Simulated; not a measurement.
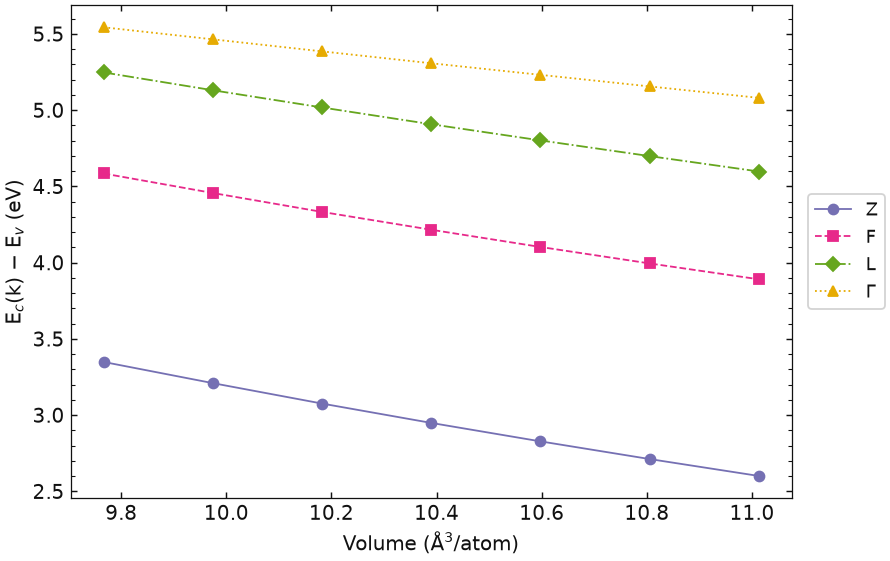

Lowest conduction level at each named k point, counted from the valence-band top at Z. In reduced coordinates of the cell that was run, Z is (0.5, 0.5, 0.5), F is (0.5, 0.5, 0) and L is (0.5, 0, 0).

System: MgO$_{2}$, space group R-3m, 3 atoms in the primitive cell. The cell is scaled at fixed shape and fractional positions. At 10.39 Å³/atom, a = 3.210 Å, c = 10.482 Å (hexagonal axes). r2SCAN, built-in PAW, no spin polarisation, no spin-orbit coupling, 10×10×10 k mesh, 500 eV cutoff.

Question: How does each level move from 9.77 Å³/atom to 11.01 Å³/atom?

Answer: Z falls by 0.75 eV, F falls by 0.70 eV, L falls by 0.65 eV and Γ falls by 0.46 eV.

Question: Which of these conduction levels is lowest, and does that change?

Answer: The lowest is the one at Z, over the whole range, so among these points the gap stays direct.

Question: What are the deformation potentials dE/d ln V?

Answer: Straight lines against ln V have slopes of −6.2 eV at Z, −5.8 eV at F, −5.4 eV at L and −3.9 eV at Γ.

The values:
| volume | Z (eV) | F (eV) | L (eV) | Γ (eV) | pressure (GPa) |
| --- | --- | --- | --- | --- | --- |
| 9.77 Å³/atom | 3.35 | 4.59 | 5.25 | 5.54 | 3.3 |
| 9.97 Å³/atom | 3.21 | 4.46 | 5.13 | 5.46 | 0.0 |
| 10.18 Å³/atom | 3.08 | 4.33 | 5.02 | 5.39 | −2.8 |
| 10.39 Å³/atom | 2.95 | 4.22 | 4.91 | 5.31 | −5.4 |
| 10.60 Å³/atom | 2.83 | 4.10 | 4.80 | 5.23 | −7.8 |
| 10.81 Å³/atom | 2.71 | 4.00 | 4.70 | 5.16 | −9.9 |
| 11.01 Å³/atom | 2.60 | 3.89 | 4.60 | 5.08 | −11.7 |

The PAW data sets were made with another functional. LDA, GGA and most meta-GGA functionals understate gaps. The cell comes from a database of computed structures, and whether it is the stable form of this composition wasn't checked.

Wall-clock times with 3 atoms in the input: r2SCAN single point (6 runs), 2.8 to 3.6 s each on 2 threads of AMD EPYC 7R43 (Zen 3); r2SCAN band structure, 6.9 s on one thread of Intel Xeon at 2.3 GHz. Launch command of the longest: `dft run input.yaml --threads 1 --pin off --max-ram 3584MiB --backend cpu --events-out ev --progress --plain --runs-dir out`. Each time covers all that its run computed. The hosts were shared, so the times are rough. The program was a development build.
